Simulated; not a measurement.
Ga$_{2}$O$_{3}$

```cif
data_structure
_symmetry_space_group_name_H-M 'P 1'
_symmetry_Int_Tables_number 1
_cell_length_a 12.0489
_cell_length_b 2.9961
_cell_length_c 5.7197
_cell_angle_alpha 90.000
_cell_angle_beta 103.830
_cell_angle_gamma 90.000
_cell_volume 200.49
loop_
_atom_site_label
_atom_site_type_symbol
_atom_site_fract_x
_atom_site_fract_y
_atom_site_fract_z
_atom_site_occupancy
Ga1 Ga 0.34134 0.00000 0.68598 1
Ga2 Ga 0.84134 0.50000 0.68598 1
Ga3 Ga 0.15866 0.50000 0.31402 1
Ga4 Ga 0.65866 0.00000 0.31402 1
Ga5 Ga 0.40950 0.50000 0.20540 1
Ga6 Ga 0.90950 0.00000 0.20540 1
Ga7 Ga 0.09050 0.00000 0.79460 1
Ga8 Ga 0.59050 0.50000 0.79460 1
O1 O 0.00410 0.50000 0.74340 1
O2 O 0.50410 0.00000 0.74340 1
O3 O 0.49590 0.00000 0.25660 1
O4 O 0.99590 0.50000 0.25660 1
O5 O 0.32670 0.50000 0.43680 1
O6 O 0.82670 0.00000 0.43680 1
O7 O 0.17330 0.00000 0.56320 1
O8 O 0.67330 0.50000 0.56320 1
O9 O 0.33550 0.50000 0.89020 1
O10 O 0.83550 0.00000 0.89020 1
O11 O 0.16450 0.00000 0.10980 1
O12 O 0.66450 0.50000 0.10980 1
```

Space group C2/m; not relaxed (largest force 0.5 eV/Å); computed pressure about 16 GPa in this cell.

The calculation used Kohn-Sham DFT of a periodic cell, PBE with D3(BJ), built-in PAW.

### What will maps of the valence pseudo-density and electron localisation function show?

Ga–O (1.81 Å): ρ at the midpoint is about 0.9 e/Å³; the ELF peaks at about 0.80 in the valence shell of O, 0.6 Å from its nucleus, and is about 0.40 at the midpoint.
Ga–O (1.91 Å): the density is about 0.71 e/Å³ at the midpoint; the ELF peaks at about 0.85 in the valence shell of O, 0.6 Å from its nucleus, and is about 0.35 at the midpoint.
Ga–O (1.98 Å): ρ at the midpoint is about 0.62 e/Å³; the ELF peaks at about 0.85 in the valence shell of O, 0.6 Å from its nucleus, and is about 0.30 at the midpoint.

### Metal or insulator at this level of theory?

It is gapped, with a Kohn–Sham gap of 2.8 eV on the k-point mesh, an upper bound to the gap of this method.

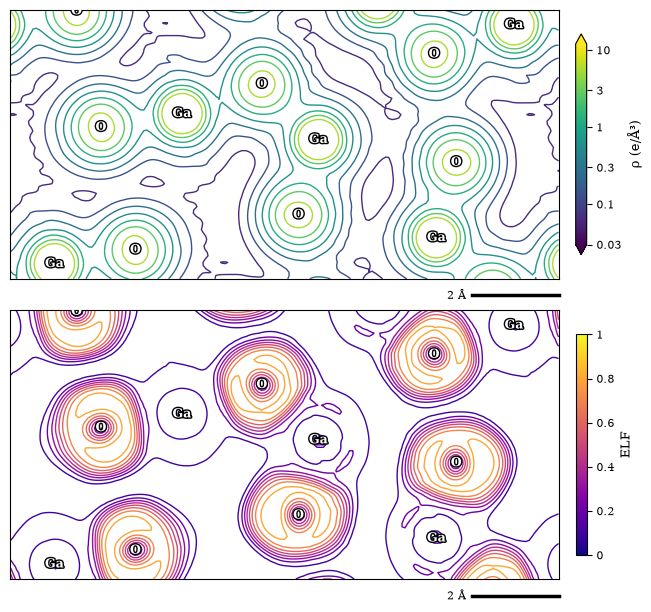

Computed valence pseudo-density and electron localisation function on the (010) plane of the conventional cell, in this order. 

In a PAW calculation such maps are meaningful between the atoms, not at the nuclei.

Timing: the PBE+D3(BJ) single point behind this (10 atoms in its input) took 24 s on 2 threads of Arm Neoverse V1, with a peak memory of 0.67 GiB. Command: `dft run input.yaml --threads 2 --pin off --max-ram 5120MiB --backend cpu --events-out ev --progress --plain --runs-dir out`. The host was shared, so the time is rough. The program was a development build.
